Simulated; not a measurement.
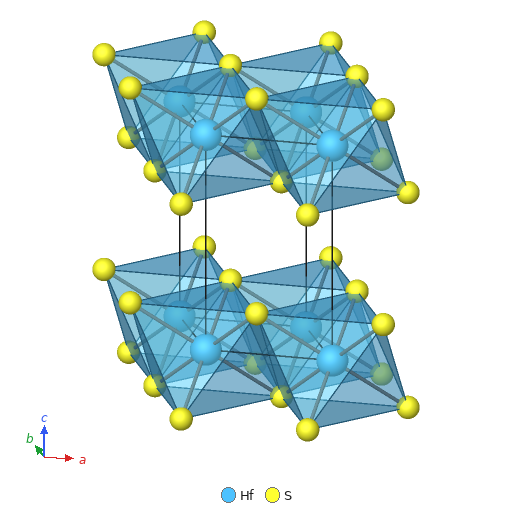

System: HfS₂, space group P-3m1 (No. 164). The picture shows the cell.

Structure:
```
CELL_PARAMETERS angstrom
3.63966 0.00000 0.00000
-1.81983 3.15204 0.00000
0.00000 0.00000 6.05556
ATOMIC_POSITIONS crystal
Hf 0.00000 0.00000 0.00000
S 0.66667 0.33333 0.76395
S 0.33333 0.66667 0.23605
```

How it was computed, with an electronic-structure code: deformation of a crystal at fixed volume, lengths along the axis scaled against those across it, fractional coordinates fixed, by plane-wave density functional theory with PAW datasets, free energies less that of the undisturbed cell, pressure positive in compression; scalar-relativistic. Level: PBEsol, no spin polarisation.

- wave cutoff: 420 eV
- k mesh: 9×9×6
- occupations: Gaussian
- smearing width: 0.05 eV
- k shift: (0, 0, 0) (mesh steps)
- start: as given
- path: axial
- axis direction: (0, 0, 1) (Cartesian unit vector)

What does the calculation give for the energy change and pressure against relative axial ratio? The relative axial ratio takes the values 0.80, 0.85, 0.92, 0.96, 1.00, 1.05, 1.10, 1.20, 1.30.

The energy change is 168 meV/atom at relative axial ratio 0.80 and 232 meV/atom at 1.30; the lowest computed point is at relative axial ratio 1.05 (0 meV/atom), in a single well. The pressure goes from −4.760 GPa at relative axial ratio 0.80 to −0.483 GPa at 1.30, not monotonically, with a high of −0.189 GPa at 1.20.

| axial ratio relative to the start | energy change (meV/atom) | pressure (GPa) |
| --- | --- | --- |
| 0.80 | 168 | −4.760 |
| 0.85 | 100 | −3.717 |
| 0.92 | 34 | −2.515 |
| 0.96 | 12 | −1.955 |
| 1.00 | 0 | −1.480 |
| 1.05 | 0 | −0.997 |
| 1.10 | 16 | −0.620 |
| 1.20 | 97 | −0.189 |
| 1.30 | 232 | −0.483 |

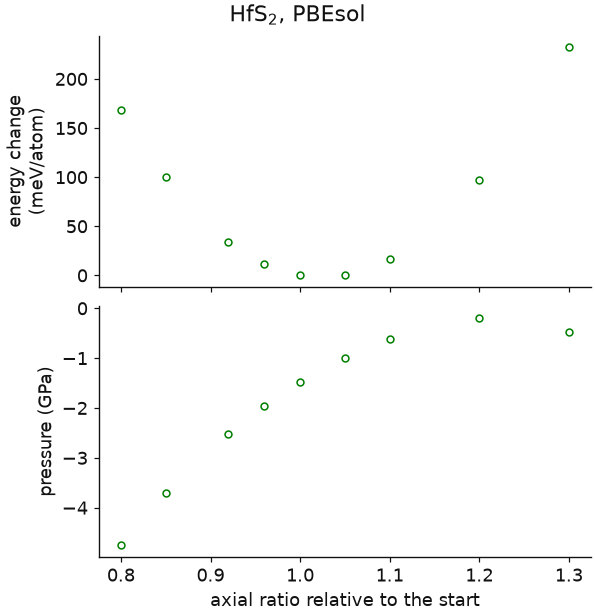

Note: gap closes along the scan on a mesh chosen for the insulator; odd k mesh can miss points on the zone edge; reference crystal is not relaxed; the atomic fractions, and in a volume scan the shape, are frozen while scaling, which makes layered, chain and framework solids too stiff.

Timing: 9 of the runs behind this (PBEsol single point; inputs of 3 atoms) needed 3.8 to 4.3 s of wall time each (median 4 s), on one thread (processor not recorded). The program was a development build.
